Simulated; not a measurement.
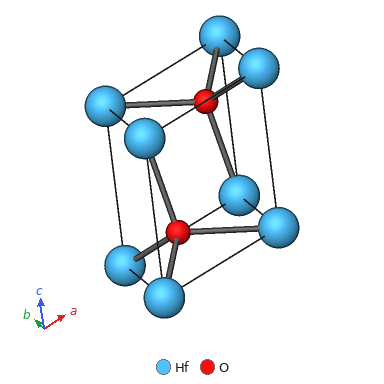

System: HfO₂, space group Fm-3m (No. 225). The picture shows the cell.

Starting cell:
```yaml
crystal:
  lattice:
    - [0.00000, 2.52195, 2.52195]
    - [2.52195, 0.00000, 2.52195]
    - [2.52195, 2.52195, 0.00000]
  atoms:
    - { symbol: Hf, position: [0.00000, 0.00000, 0.00000] }
    - { symbol: O, position: [0.25000, 0.25000, 0.25000] }
    - { symbol: O, position: [0.75000, 0.75000, 0.75000] }
```

Input of one of the runs behind the figure:
```
crystal:
  lattice:
    - [0.0, 2.5218796113, 2.5218796113]
    - [2.5218796113, 0.0, 2.5218796113]
    - [2.5218796113, 2.5218796113, 0.0]
  atoms:
    - { symbol: Hf, position: [0.0, 0.0, 0.0] }
    - { symbol: O, position: [0.25, 0.25, 0.25] }
    - { symbol: O, position: [0.75, 0.75, 0.75] }
basis:
  ecutwfc: 420
kpoints:
  mp_grid: { grid: [8, 8, 8] }
hamiltonian:
  xc: pbesol
scf:
  occupations: { method: fixed }
output:
  eigenvalues: true
phonons:
  method: dfpt
  dielectric: true
  rigid_motions: translations
  eigenvectors: true
```

Command:
```bash
dft run input.yaml --threads 1 --pin off --max-ram 3072MiB --backend cpu --events-out ev --progress --plain --runs-dir out
```

Calculation: mode Grüneisen parameters, minus d ln(frequency) over d ln(volume), from cells at 0.98 and 1.02 times the rest volume with shape and atoms relaxed, modes matched by rank; plane waves with PAW datasets, Γ-centred k mesh. Level: PBEsol, no spin polarisation.

| setting | value |
| --- | --- |
| wave cutoff | 420 eV |
| k mesh | 8×8×8 |
| occupations | fixed |
| phonon method | linear response |
| q mesh | 1×1×1 |

Describe the result: the mode Grüneisen parameters against frequency.

They run from 1.51 to 4.38; none is negative, so every mode shown stiffens under compression.

| at | frequency (cm⁻¹) | γ |
| --- | --- | --- |
| (0 0 0) | 236.0 | 4.38 |
| (0 0 0) | 236.0 | 4.38 |
| (0 0 0) | 236.0 | 4.38 |
| (0 0 0) | 580.0 | 1.51 |
| (0 0 0) | 580.0 | 1.51 |
| (0 0 0) | 580.0 | 1.51 |

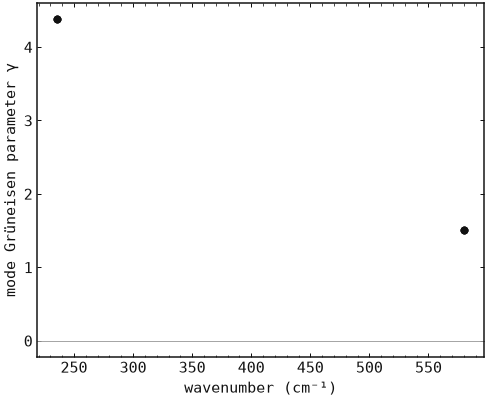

Wall time of the runs: PBEsol cell relaxation (3 atoms), 1.5 s on one thread of AMD EPYC 9R45 (Zen 5); PBEsol single point (2 runs, 3 atoms), 1.4 to 1.8 s each on one thread of Arm Neoverse V1; PBEsol phonon run (3 runs), 38 to 40 s each on one thread of Arm Neoverse V1. Each time covers all that its run computed. The hosts were shared with other jobs. The program was a development build.
